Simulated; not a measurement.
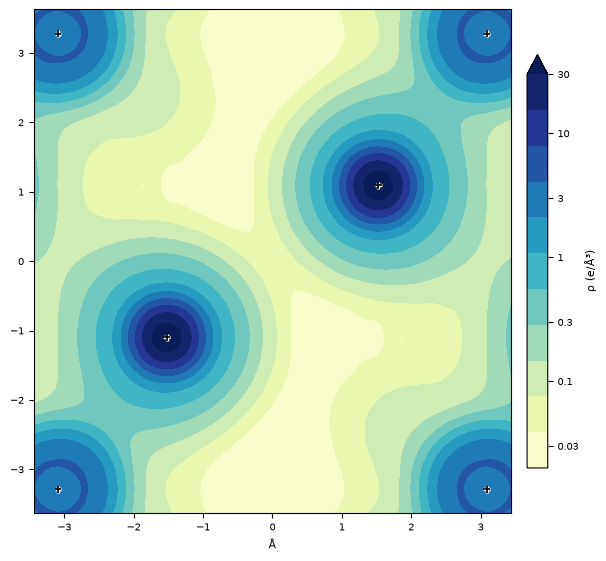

The valence electron density on a plane through atoms (crosses mark nuclei in the plane).

The calculation used DFT, PBE with spin-orbit coupling, plane waves, PAW.

Candidates:
A. CdHgTe₂, a = 4.65 Å, b = 4.65 Å, c = 6.55 Å, α = 90.00°, β = 90.00°, γ = 90.00°. Space group P-4m2; started from the ordered alloy on zincblende lattice prototype, which need not be the ambient phase.
B. ZrSe₂, a = 3.79 Å, b = 3.79 Å, c = 6.18 Å, α = 90.00°, β = 90.00°, γ = 120.00°. Space group P-3m1; started from the measured structure prototype, which need not be the ambient phase.

**Which candidate gave the map?**

Candidate B: ZrSe₂ on the (110) plane of the conventional cell, which holds Zr and Se. Zr–Se (2.69 Å): ρ is about 0.39 e/Å³ halfway.

Of two timed runs behind this (inputs of 3 to 4 atoms), the shorter needed 18 s of wall time and the longer 71 s, on 2 threads of Intel Xeon Platinum 8259CL (Skylake/Cascade Lake), where recorded. Some hosts were shared with other jobs. The program was a development build.
